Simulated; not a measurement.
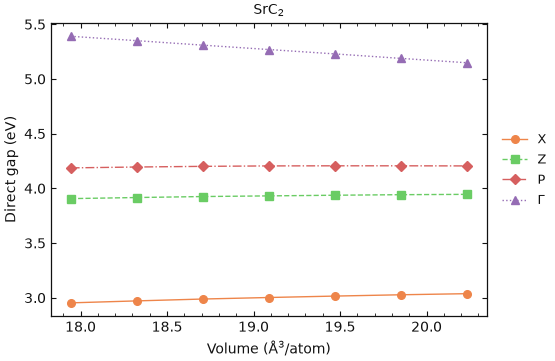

Direct gap at each named k point. In reduced coordinates of the cell that was run, X is (0, 0, 0.5), Z is (0.5, 0.5, −0.5) and P is (0.25, 0.25, 0.25).

System: SrC2, space group I4/mmm (No. 139), 3 atoms in the primitive cell. The cell is scaled at fixed shape and fractional positions. At 19.09 Å³/atom, a = 4.114 Å, c = 6.766 Å (tetragonal axes). r2SCAN, built-in PAW, no spin polarisation, no spin-orbit coupling, 8×8×8 k mesh, 500 eV cutoff, Fermi-Dirac smearing of 0.05 eV.

### How does each gap move from 17.94 Å³/atom to 20.23 Å³/atom?

X rises by 0.09 eV, Z stays within 0.04 eV, P stays within 0.02 eV and Γ falls by 0.24 eV.

### What are the deformation potentials dE/d ln V?

Straight lines against ln V have slopes of +0.7 eV at X, +0.3 eV at Z, +0.1 eV at P and −2.0 eV at Γ.

The values:
```csv
volume,X (eV),Z (eV),P (eV),Γ (eV)
17.94 Å³/atom,2.95,3.91,4.19,5.39
18.32 Å³/atom,2.97,3.92,4.19,5.35
18.71 Å³/atom,2.99,3.92,4.20,5.31
19.09 Å³/atom,3.00,3.93,4.21,5.27
19.47 Å³/atom,3.01,3.94,4.21,5.23
19.85 Å³/atom,3.03,3.94,4.21,5.19
20.23 Å³/atom,3.04,3.95,4.21,5.15
```

The smallest gap over all k points computed is 2.15, 2.19, 2.23, 2.26, 2.29, 2.32 and 2.35 eV in turn; it lies up to 0.80 eV under the lowest value plotted. Forces of over 1 eV/Å show positions far from the minimum, so gaps and moduli don't describe the material at rest. The PAW data sets were made with another functional. LDA, GGA and most meta-GGA functionals understate gaps.

Time and hardware: 7 timed runs behind this (r2SCAN single point; inputs of 3 atoms) took 5.6 to 8.4 s of wall time each (median 7.1 s), on one thread of Intel Xeon at 2.3 GHz. Launch command: `dft run input.yaml --threads 1 --pin off --max-ram 3584MiB --backend cpu --events-out ev --progress --plain --runs-dir out`. The hosts were shared with other jobs. The program was a development build.
